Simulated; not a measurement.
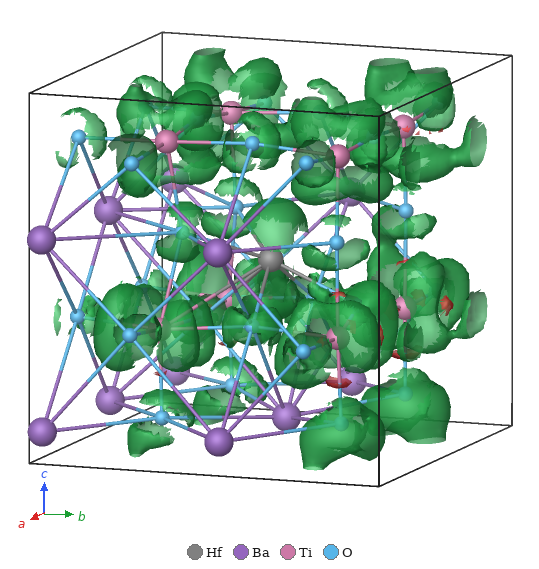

The picture shows: Hf on a barium site in BaTiO3 (40-site supercell, charge −1 at the neutral defect's positions). Change of density from the neutral defect, for each electron added, positive where density is gained: green surfaces at +0.003 and red ones at −0.003 1/Å³, in the supercell (defect at the centre) seen slightly off an axis (the regions close to the nuclei are left out). Cores are masked to 1.0 Å (Hf), 1.0 Å (Ba), 1.0 Å (Ti) and 0.6 Å (O).

Host space group P4mm; k mesh 2×2×2, Gaussian smearing of 0.05 eV; spin-polarised; the charge is compensated by a uniform background, with no correction for the cell's size. The Hf atom has relaxed 0.8 Å away from where it was put; distances are from its end position. Periodic copies of the defect are only 8.0 Å apart, so its states may overlap. The defect started at one place with small seeded moments; other sites and spin states weren't tried.

Level of theory: DFT PBE, scalar-relativistic, plane waves, PAW.

In a PAW calculation such maps are meaningful between the atoms, not at the nuclei.

Does the defect hold the charge?

The map is the change of the whole density, so it holds the host's screening as well as the carrier: under 10 % of it stands above the even share that like atoms far from the site hold, and about 15 % lies on the seven atoms within 2.3 Å of the site, out of 40.
- Shares are sums over atomic cells sized by the Bader volumes.
- The moment goes from 0.0 to 0.4 μB; a value that isn't whole means levels partly filled under the smearing.
- The charged cell has no gap at its Fermi level and the moment changes by less than the charge: the charge is exchanged largely with partly filled bands or levels, so in this small cell it isn't a clean charge state of the defect, whatever the isolated defect does.
- The neutral cell has no gap at its Fermi level: its highest electrons sit in a partly filled band, so moments needn't be whole; PBE's narrow gaps, its spreading of carriers and the small cell can add to this.

Cost: 4 timed runs behind this (inputs of 40 atoms) took 5.8 s to 11 min of wall time each, on 4 threads of Intel Xeon Platinum 8488C (Sapphire Rapids). Launch command: `dft run input.yaml --threads 4 --pin off --max-ram 10240MiB --backend cpu --events-out ev --progress --plain --runs-dir out`. The machines were shared with other jobs. The program was a development build.
